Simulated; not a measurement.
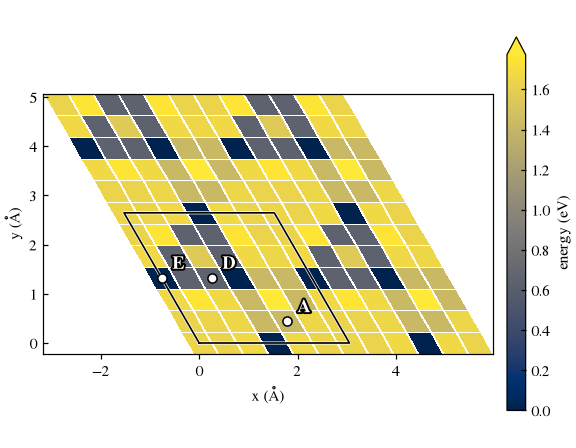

N on a SiC(001) slab cut from the P6_3mc phase, its upper half relaxed before the scan (8 atoms of substrate and one adsorbate in a 1 × 1 cell). 
- N is moved over the surface cell; relaxed at each place: the height of the adsorbate's atoms; substrate rigid; the origin of the map has the adsorbate above Si8.
- Places are given modulo a cell vector. The map is drawn in real space over the plane of the surface.
- The grid has 6 × 6 points; 10 points were computed and 26 follow by symmetry.
- Energies: eV, counted from the lowest grid point.
- Energies and slopes of some neighbouring points disagree (a jump in structure or state, or too coarse a mesh). The magnetic moment jumps between some neighbouring points. With one adsorbate in each 1 × 1 cell, its nearest image is 3.1 Å away, so neighbouring adsorbates interact.
- All numbers below come from DFT LDA, scalar-relativistic, plane waves, PAW. Settings: cutoff 420 eV, k-mesh 9×9×1, gaussian smearing 0.05 eV, spin-polarised.

In the figure: one coloured cell a grid point, the outline of one cell of the 2 × 2 shown, one colour for all values above the top of the scale, lettered points.

Question: Is E the lowest point of the computed grid?

Answer: Yes. E, at a bridge site between two Si atoms, (0/6, 3/6) of the cell vectors, has the lowest energy of the grid.

Question: Rank the lettered points by energy, lowest first.

Answer: E (0.00 eV), D (0.64 eV), A (1.43 eV).

PAW datasets: the set soft_1.

The run behind this (9 atoms in its input) took 34 min on one thread of Arm Neoverse V2. Launch command: `dft run input.yaml --threads 1 --pin off --max-ram 3072MiB --backend cpu --events-out ev --progress --plain --runs-dir out`. The host was shared, and the program was a development build.
